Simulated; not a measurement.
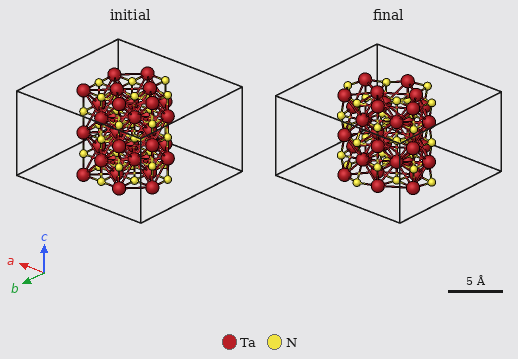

The structure of a wire of composition TaN before (left) and after (right) a relaxation, at one scale.

Style: ball-and-stick. Shown: the 2 repeat of the cell, with the vacuum cut short, from a free direction.

Case: wire along [0 0 1], 26 atoms a period.

These are results of DFT PBEsol, scalar-relativistic, plane waves, PAW, not measurements. Set-up: plane-wave cutoff 420 eV; k-point mesh 1 × 1 × 12; occupations gaussian; smearing width 0.05 eV; no spin polarisation; cell relaxed at fixed a, b, alpha, beta, gamma; force threshold 0.02 eV/Å; at most 45 steps.

**Describe what moved and what it gained.**

The run was cut off at its time limit before the relaxation converged, so the last structure is only a point on the way. The atom that moves furthest relative to the centre of the atoms is an N atom (1.03 Å). Largest moves by element: N 1.03 Å, Ta 0.83 Å. Along the periodic axis the drawn cell goes c 8.751 → 8.242 Å (−5.8 %). Some distances before and after: N–Ta 2.188 → 3.832 Å, N–Ta 2.188 → 3.570 Å, Ta–Ta 3.094 → 4.284 Å, Ta–Ta 3.094 → 4.075 Å. Near contacts open, among them: N–Ta (2.19 → 2.95 Å), N–Ta (2.19 → 3.05 Å), N–Ta (2.19 → 3.10 Å), N–Ta (2.19 → 3.57 Å). Bond angles that change, for instance: Ta–N–Ta 90.0° → 157.4°, Ta–N–Ta 180.0° → 118.1°, Ta–N–Ta 180.0° → 132.5°. Over 33 accepted moves (39 points after the start) the energy falls by 8.039 eV per cell of the calculation. The largest force component goes from 3.5 to 0.07 eV/Å. The line search rejected the trial steps at points 10, 11, 15, 18, 25, 26 of the run, counted from 0.

Time and hardware: the PBEsol cell relaxation behind this (26 atoms in its input) was stopped at its time limit after 39 min of wall time on 4 threads of Intel Xeon Platinum 8259CL (Skylake/Cascade Lake), with a peak memory of 3.4 GiB. The command was `dft run input.yaml --threads 4 --pin off --max-ram 11264MiB --backend cpu --events-out ev --progress --plain --runs-dir out`. The host was shared, and the program was a development build.
